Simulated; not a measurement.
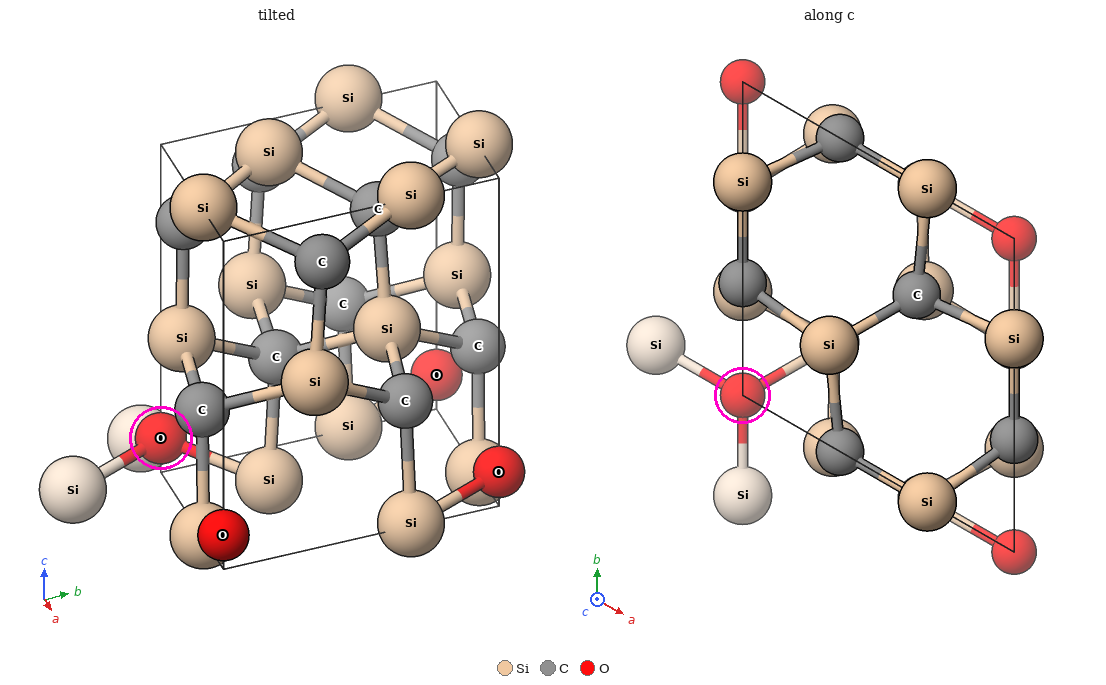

We look at a ball-and-stick model of the crystal slightly off an axis and along the c axis. Lines trace the edges of the conventional unit cell. The neighbours of the ringed atom that lie outside the box are added in fainter colours.

Edges and angles: a = 5.36 Å, b = 5.36 Å, c = 5.07 Å, α = 90.00°, β = 90.00°, γ = 120.00°.

Bonds shown: C–Si up to 2.17 Å, O–Si up to 2.05 Å (cut-off distances).

Work out the formula from the picture.

Si6C6O. The cell holds 6 Si, 6 C, 1 O, counting shared atoms by their share.

Give the element and the coordination of the marked atom.

It is the only oxygen atom in the cell, bonded to three Si in a trigonal pyramidal arrangement at about 1.8 Å.

Give the space group.

P31m (No. 157), with Si on 3c, Si on 3c, C on 3c, C on 3c and O on 1a.

Give the coordination environment of C.

Each C has four Si in a distorted tetrahedral arrangement at about 1.8 to 2.0 Å.

Does the bonding give isolated units, chains, sheets or a framework?

The bonds build a three-dimensional framework.

Starting structure: a structure listed in the Materials Project, repeated into a supercell with a point defect put in. The atoms were relaxed in a fixed cell with the program, DFT PBE, scalar-relativistic, plane waves, PAW.

Cost: the PBE relaxation behind this (13 atoms in its input) took 2.7 s on 4 threads of Arm Neoverse V2, with a peak memory of 0.39 GiB. The command was `dft run input.yaml --threads 4 --pin off --max-ram 8192MiB --backend cpu --events-out ev --progress --plain --runs-dir out`. The host was shared with other jobs. The program was a development build.
